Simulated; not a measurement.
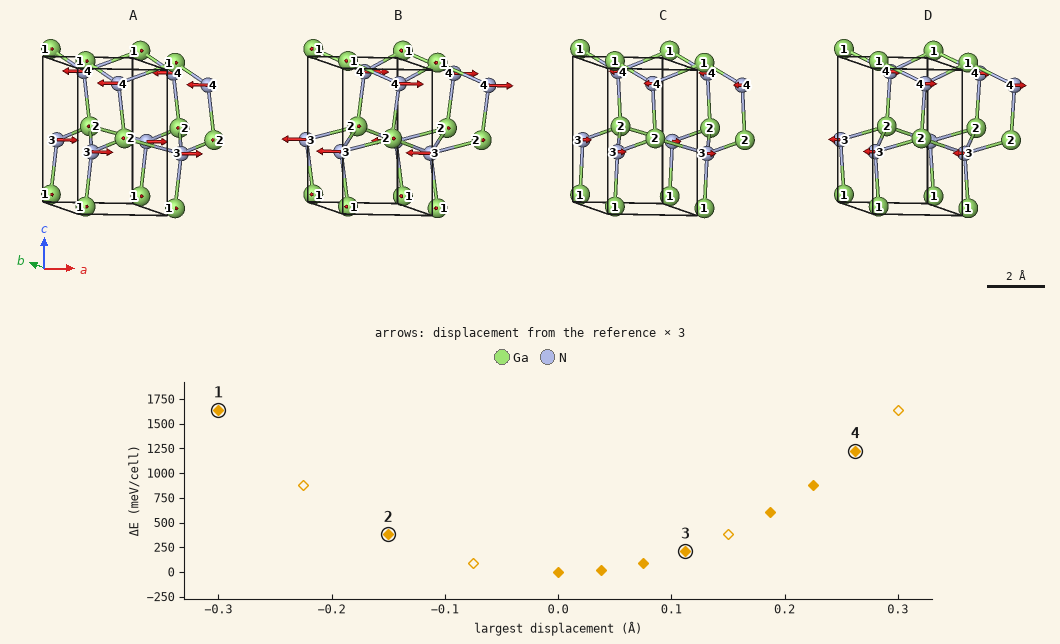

Energy scan for crystalline GaN (P6_3mc), in which a normal mode at the zone centre (one arbitrary combination within a set of 2 degenerate modes) is frozen in with the cell fixed, the amplitude being the largest displacement of an atom. The frames are shuffled; the numbered points of the plot belong to them. Hollow markers are points alike by symmetry, not computed again. A ball-and-stick model of the cell of the calculation, repeated 2 × 2 × 1 with one cell outlined, seen slightly off an axis. Red arrows: displacements from the reference.

Theory: DFT PBE, scalar-relativistic, plane waves, PAW. (plane-wave cutoff 420 eV; k-point mesh 12 × 12 × 6; occupations gaussian; smearing width 0.05 eV; no spin polarisation). Energies (free energies at the smearing named) are counted from the relaxed crystal.

Which frame belongs to which numbered point?

Answer. Point 1 is frame B (the amplitude −0.30 Å, 1641 meV/cell); 2 is frame D (the amplitude −0.15 Å, 380 meV/cell); 3 is frame C (the amplitude 0.1125 Å, 211 meV/cell); 4 is frame A (the amplitude 0.2625 Å, 1228 meV/cell). The harmonic wavenumber of the mode is 532 cm⁻¹, a stable vibration. Of the computed points the lowest is at the amplitude 0.00 Å, 0 meV/cell. The end points stand at 1641 meV/cell (−0.30 Å) and 1641 meV/cell (0.30 Å). The well is symmetric. At the highest point the shortest interatomic distance is 1.69 Å, against 1.97 Å in the reference.

Wall time of the runs, where recorded: PBE single point (9 runs, 4 atoms), 2.7 to 14 s each; PBE phonon run, 42 s. They ran on 2 threads of Arm Neoverse V2. Launch command: `dft run input.yaml --threads 2 --pin off --max-ram 5120MiB --backend cpu --events-out ev --progress --plain --runs-dir out`. This isn't a like-for-like benchmark. The hosts were shared, and the program was a development build.
